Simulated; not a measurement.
```
CELL_PARAMETERS angstrom
0.00000 0.00000 9.61797
0.00000 -8.85338 4.80898
8.85338 0.00000 4.80898
ATOMIC_POSITIONS crystal
C 0.50000 0.25000 0.25000
C 0.00000 0.25000 0.25000
C 0.25000 0.75000 0.25000
C 0.75000 0.75000 0.25000
C 0.25000 0.25000 0.75000
C 0.75000 0.25000 0.75000
C 0.50000 0.75000 0.75000
C 0.00000 0.75000 0.75000
C 0.25000 0.50000 0.00000
C 0.75000 0.50000 0.00000
C 0.00000 0.00000 0.00000
C 0.50000 0.00000 0.00000
C 0.00000 0.50000 0.50000
C 0.50000 0.50000 0.50000
C 0.25000 0.00000 0.50000
C 0.75000 0.00000 0.50000
O 0.59337 0.15663 0.15663
O 0.09337 0.15663 0.15663
O 0.34337 0.65663 0.15663
O 0.84337 0.65663 0.15663
O 0.34337 0.15663 0.65663
O 0.84337 0.15663 0.65663
O 0.59337 0.65663 0.65663
O 0.09337 0.65663 0.65663
O 0.40663 0.34337 0.34337
O 0.90663 0.34337 0.34337
O 0.15663 0.84337 0.34337
O 0.65663 0.84337 0.34337
O 0.15663 0.34337 0.84337
O 0.65663 0.34337 0.84337
O 0.40663 0.84337 0.84337
O 0.90663 0.84337 0.84337
O 0.25000 0.40663 0.09337
O 0.75000 0.40663 0.09337
O 0.00000 0.90663 0.09337
O 0.50000 0.90663 0.09337
O 0.00000 0.40663 0.59337
O 0.50000 0.40663 0.59337
O 0.25000 0.90663 0.59337
O 0.75000 0.90663 0.59337
O 0.25000 0.09337 0.40663
O 0.75000 0.09337 0.40663
O 0.00000 0.59337 0.40663
O 0.50000 0.59337 0.40663
O 0.00000 0.09337 0.90663
O 0.50000 0.09337 0.90663
O 0.25000 0.59337 0.90663
O 0.75000 0.59337 0.90663
```

Space group P4₂/mnm; a cell that goes back to a database of computed crystals (as listed there, or changed since), not necessarily the ambient phase.

Theory: DFT PBE+D3(BJ), scalar-relativistic, plane waves, PAW.

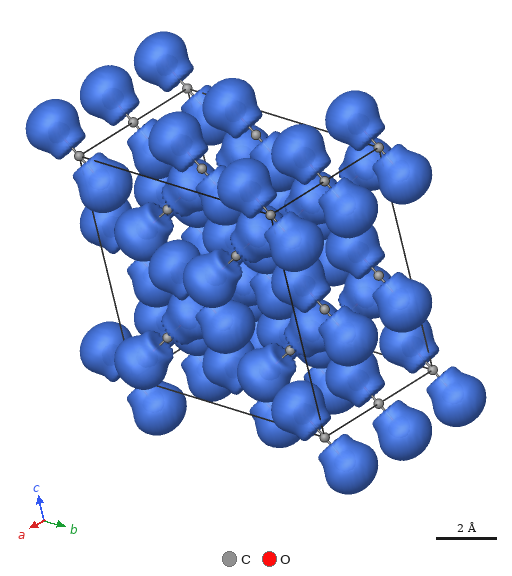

CO$_{2}$. Isosurface of the ELF at 0.7 (blue), seen slightly off an axis. Only the valence region is drawn (cores and ρ < 0.01 e/Å³ removed). Sticks mark near contacts.

Core electrons are frozen (PAW), and the valence fields are smoothed inside the atomic spheres.

**What do the ELF domains correspond to?**

The surface consists of 32 regions on O in which the atom's valence shell and bonds are merged, counted in one cell of 48 atoms. Any copies at cell faces, edges or corners count once. Along the contacts the grid gives the following. C–O (1.17 Å): the ELF peaks at about 0.80 between the atoms (inside overlapping PAW spheres, so only a guide) (a multiple bond).

A run of the PBE+D3(BJ) single point behind this (48 atoms in its input) took 13 s of wall time on 4 threads of Arm Neoverse V1, with a peak memory of 2.4 GiB. Launch command: `dft run input.yaml --threads 4 --pin off --max-ram 6144MiB --backend cpu --events-out ev --progress --plain --runs-dir out`. The host was shared with other jobs. The program was a development build.
